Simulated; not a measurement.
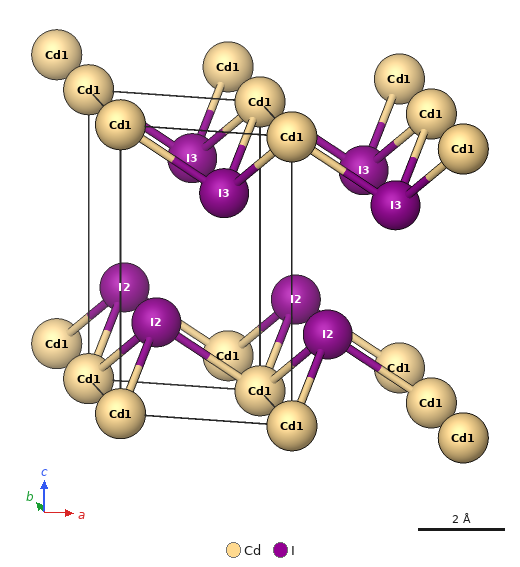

The starting point is a symmetric starting cell of CdI$_{2}$. The picture is a ball-and-stick view of the cell of the calculation, repeated 2 × 2 × 1 with one cell outlined, seen slightly off an axis.

Computed with DFT PBEsol, scalar-relativistic, plane waves, PAW. (plane-wave cutoff 420 eV; k-point mesh 9 × 9 × 4; occupations gaussian; smearing width 0.02 eV; no spin polarisation)

Change: The cell is strained by +0.3 % along c and −5.7 % across it (volume −10.8 %) and the I atoms are displaced by 0.04 Å relative to the cell: I3 0.04 Å along +c. No relaxation follows. The starting cell wasn't computed here and needn't be at equilibrium, so the pressure needn't be due to the change alone.

Input file:
```yaml
crystal:
  lattice:
    - [4.0018366195, 0.0, 0.0]
    - [-2.0009183097, 3.4656921742, 0.0]
    - [0.0, 0.0, 6.87916546]
  atoms:
    - { symbol: Cd, position: [0.0, 0.0, 0.0] }
    - { symbol: I, position: [0.3333333333, 0.6666666667, 0.243843192] }
    - { symbol: I, position: [0.6666666667, 0.3333333333, 0.756156808] }
basis:
  ecutwfc: 420
kpoints:
  mp_grid: { grid: [9, 9, 4] }
hamiltonian:
  xc: pbesol
scf:
  occupations: { method: gaussian, width: 0.02 }
output:
  forces: true
  stress: true
  eigenvalues: true
```

Launched with:
```bash
dft run input.yaml --threads 1 --pin off --max-ram 1331MiB --backend cpu --events-out ev --progress --plain --runs-dir out
```

**Predict the response.**

The pressure is 5.7 GPa (not all of it need come from the change, since the unchanged cell can be under pressure at this level too). The principal stresses (compression positive) are 4.8 GPa along c and 6.2 GPa across it. The largest forces, 0.79 eV/Å, act on I2 and I3; on I2 it points along +c. The forces point straight back along the displacements (cosine −1.00). Among the bonded contacts that change: Cd–I 2.988 → 2.855 Å. The space group stays P-3m1 (No. 164).

The changed structure in the same view:

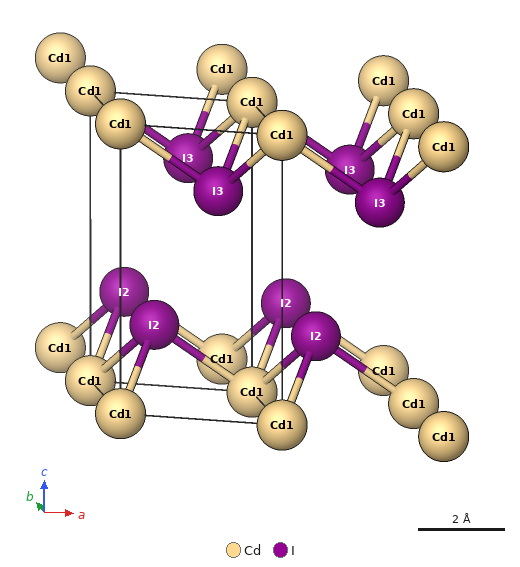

The PBEsol single point behind this (3 atoms in its input) needed 10 s on one thread (processor not recorded). The program was a development build.
